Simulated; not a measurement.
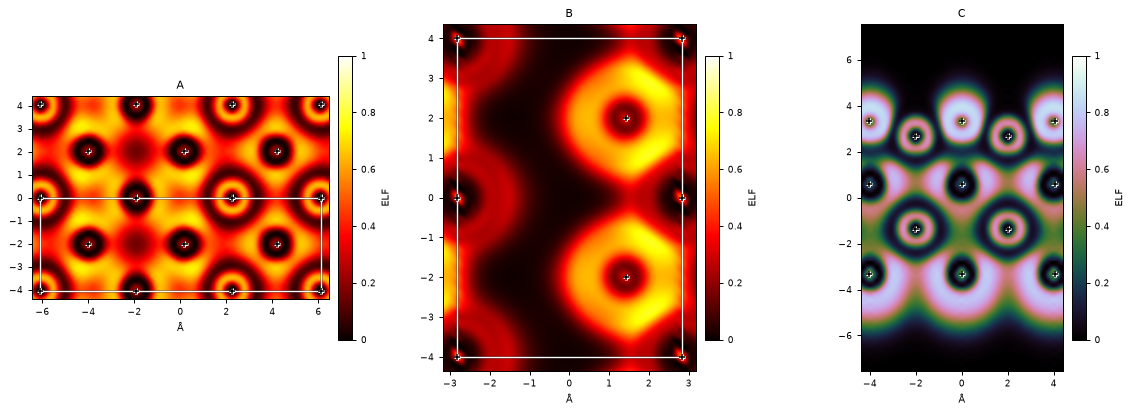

The electron localisation function of 3 systems, each on a plane through atoms (crosses mark nuclei in the plane).

Method: DFT PBEsol, scalar-relativistic, plane waves, PAW.

System 1: GaAs, the (011) plane of the conventional cell. Space group F-43m.

```
Ga As
1.0
     5.65828    0.00000    0.00000
     0.00000    0.00000   -5.65828
     0.00000    5.65828    0.00000
Ga As
4 4
Direct
  0.50000 0.50000 0.00000
  0.00000 0.50000 0.50000
  0.00000 0.00000 0.00000
  0.50000 0.00000 0.50000
  0.75000 0.75000 0.25000
  0.25000 0.75000 0.75000
  0.25000 0.25000 0.25000
  0.75000 0.25000 0.75000
```

System 2: TiAl$_{2}$, the (100) plane of the conventional cell. Space group Cmmm; changed on purpose from its base cell (uniaxial strain along a, b, c and atoms relaxed: -6.0 %); computed pressure about 3 GPa in this cell; computed without spin polarisation.

```yaml
crystal:
  lattice:
    - [3.66663, 0.00000, 0.00000]
    - [0.00000, 12.22703, 0.00000]
    - [0.00000, 0.00000, 4.06059]
  atoms:
    - { symbol: Ti, position: [0.50000, 0.84228, 0.00000] }
    - { symbol: Ti, position: [0.00000, 0.65772, 0.00000] }
    - { symbol: Ti, position: [0.00000, 0.34228, 0.00000] }
    - { symbol: Ti, position: [0.50000, 0.15772, 0.00000] }
    - { symbol: Al, position: [0.00000, 0.00000, 0.00000] }
    - { symbol: Al, position: [0.50000, 0.67187, 0.50000] }
    - { symbol: Al, position: [0.00000, 0.82813, 0.50000] }
    - { symbol: Al, position: [0.50000, 0.00000, 0.50000] }
    - { symbol: Al, position: [0.50000, 0.50000, 0.00000] }
    - { symbol: Al, position: [0.00000, 0.17187, 0.50000] }
    - { symbol: Al, position: [0.50000, 0.32813, 0.50000] }
    - { symbol: Al, position: [0.00000, 0.50000, 0.50000] }
```

System 3: Ti$_{4}$Al$_{4}$O (slab), the (100) plane of the calculation cell, a cut from vacuum to vacuum. Computed without spin polarisation.

```cif
data_structure
_symmetry_space_group_name_H-M 'P 1'
_symmetry_Int_Tables_number 1
_cell_length_a 3.9530
_cell_length_b 4.0387
_cell_length_c 24.9294
_cell_angle_alpha 90.000
_cell_angle_beta 90.000
_cell_angle_gamma 90.000
_cell_volume 398.00
loop_
_atom_site_label
_atom_site_type_symbol
_atom_site_fract_x
_atom_site_fract_y
_atom_site_fract_z
_atom_site_occupancy
Ti1 Ti 0.50000 0.00000 0.34096 1
Al1 Al 0.00000 0.50000 0.34096 1
Ti2 Ti 0.00000 0.00000 0.42025 1
Al2 Al 0.50000 0.50000 0.42025 1
Ti3 Ti 0.50033 0.99963 0.50399 1
Al3 Al 0.99888 0.49966 0.49793 1
Ti4 Ti 0.00497 0.99937 0.58258 1
Al4 Al 0.49099 0.49941 0.57662 1
O1 O 0.02566 0.49930 0.60851 1
```

### Which map belongs to which system?

Panel A is system 2, TiAl$_{2}$: the plane holds Ti and Al. Panel B is system 1, GaAs: the plane holds Ga and As. Ga–As (2.45 Å): the ELF peaks at about 0.80 between the atoms; localised, covalent bonding. Panel C is system 3, Ti$_{4}$Al$_{4}$O: the plane holds Al, Ti and O. Ti–O (2.12 Å): the ELF peaks at about 0.85 in the valence shell of O, 0.6 Å from its nucleus, and is about 0.15 at the midpoint; no localised pair shows between them.

Wall time of the runs: PBEsol cell relaxation (2 runs, 2 to 12 atoms), 1.8 s to 2.9 min each on 1 to 4 threads; PBEsol relaxation (9 atoms), 6.2 min on one thread. They ran on AMD EPYC 9R45 (Zen 5) or Intel Xeon 6975P-C (Granite Rapids). Launch command of the longest: `dft run input.yaml --threads 1 --pin off --max-ram 2560MiB --backend cpu --events-out ev --progress --plain --runs-dir out`. The times give a sense of scale, and aren't a controlled comparison. The hosts were shared with other jobs. The program was a development build.
